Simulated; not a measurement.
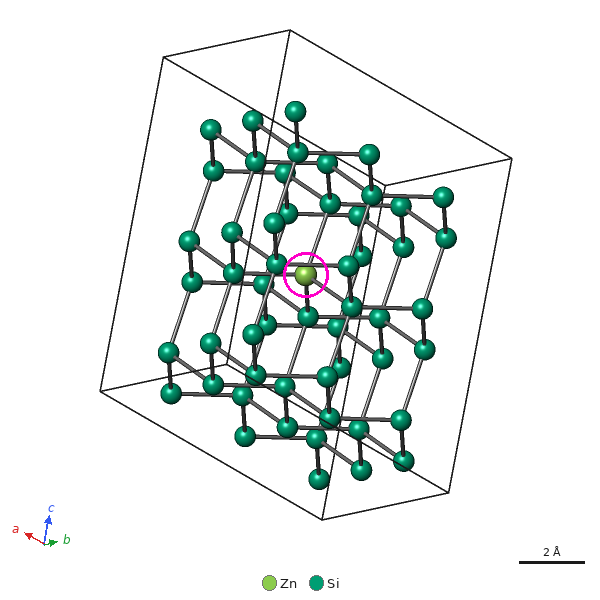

The crystal in a ball-and-stick representation, seen from a general direction. The supercell is drawn as a box. The host is Si, in a cell of 54 sites, and the cell is neutral. A ring marks the defect's site.

> Describe the defect.

Zinc on a silicon site (a substitutional impurity). It is bonded to four Si in a tetrahedral arrangement at about 2.4 Å.

The atoms were relaxed in the host's cell with the program, DFT PBE, scalar-relativistic, plane waves, PAW.

The PBE relaxation behind this (54 atoms in its input) took 62 s of wall time on 8 threads of AMD EPYC 9R45 (Zen 5), with a peak memory of 7.6 GiB. The machine was shared, and the program was a development build.
